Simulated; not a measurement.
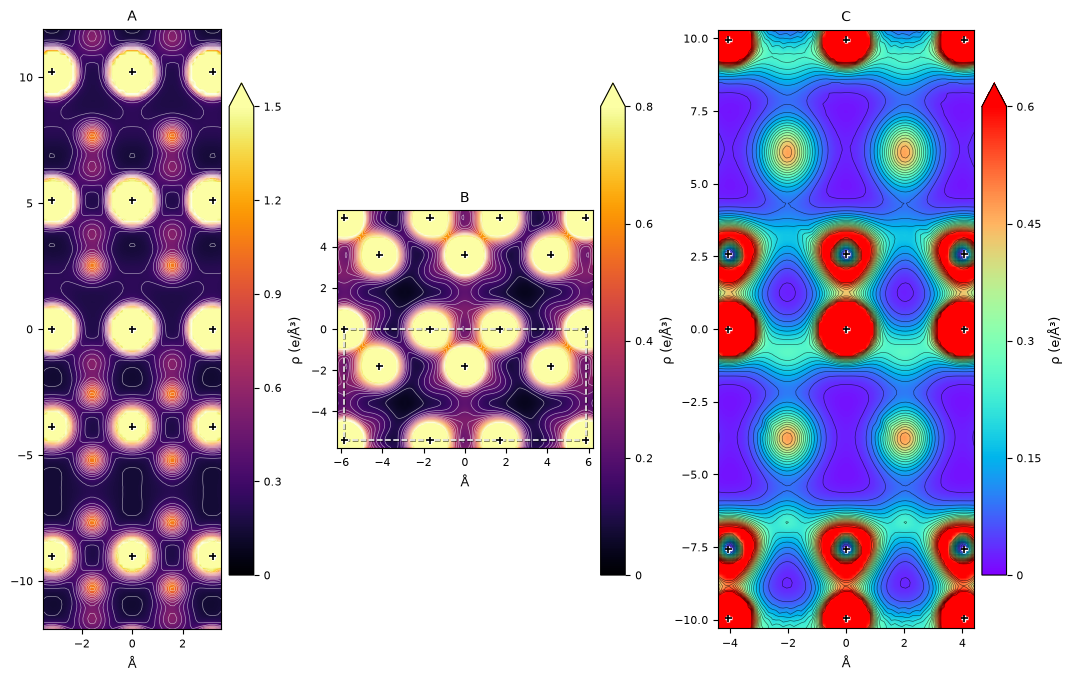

The valence charge density (pseudo) of 3 systems, each on a plane through atoms (crosses mark nuclei in the plane).

The calculation used DFT PBEsol, scalar-relativistic, plane waves, PAW.

System 1: WSe2, the (110) plane of the conventional cell. Space group P6₃/mmc; a structure from a database of computed crystals, not necessarily the ambient phase; computed pressure about 20 GPa in this cell.

System 2: InGaP2, the (100) plane of the conventional cell. Space group R3m; a structure from a database of computed crystals, not necessarily the ambient phase; computed pressure about −3 GPa in this cell.

System 3: Hf3N2, the (100) plane of the conventional cell. Space group R-3m; a structure from a database of computed crystals, not necessarily the ambient phase.

```
CELL_PARAMETERS angstrom
3.19335 0.00000 0.00000
-1.59667 2.76552 0.00000
0.00000 0.00000 23.12457
ATOMIC_POSITIONS crystal
Hf 0.66667 0.33333 0.11231
Hf 0.33333 0.66667 0.44564
Hf 0.00000 0.00000 0.77898
Hf 0.00000 0.00000 0.22102
Hf 0.66667 0.33333 0.55436
Hf 0.33333 0.66667 0.88769
Hf 0.00000 0.00000 0.00000
Hf 0.66667 0.33333 0.33333
Hf 0.33333 0.66667 0.66667
N 0.33333 0.66667 0.27780
N 0.00000 0.00000 0.61113
N 0.66667 0.33333 0.94446
N 0.33333 0.66667 0.05554
N 0.00000 0.00000 0.38887
N 0.66667 0.33333 0.72220
```

Match each panel to its system.

Answer. Panel A is system 3, Hf3N2: the plane holds Hf and N. Hf–Hf (3.19 Å): ρ is about 0.19 e/Å³ halfway. Panel B is system 1, WSe2: the plane holds W and Se. W–Se (2.47 Å): ρ is about 0.6 e/Å³ halfway. Panel C is system 2, InGaP2: the plane holds In, Ga and P. Ga–P (2.38 Å): ρ at the midpoint is about 0.53 e/Å³.

Time and hardware: 3 timed runs behind this (inputs of 4 to 6 atoms) took 39 s to 8.6 min of wall time each, on 1 to 2 threads of various Intel Xeon processors. Of these: PBEsol single point (4 atoms), 39 s on one thread; PBEsol cell relaxation (5 atoms), 8.6 min on 2 threads. Launch command of the longest: `dft run input.yaml --threads 2 --pin off --max-ram 5120MiB --backend cpu --events-out ev --progress --plain --runs-dir out`. This isn't a like-for-like benchmark. The hosts were shared, and the program was a development build.
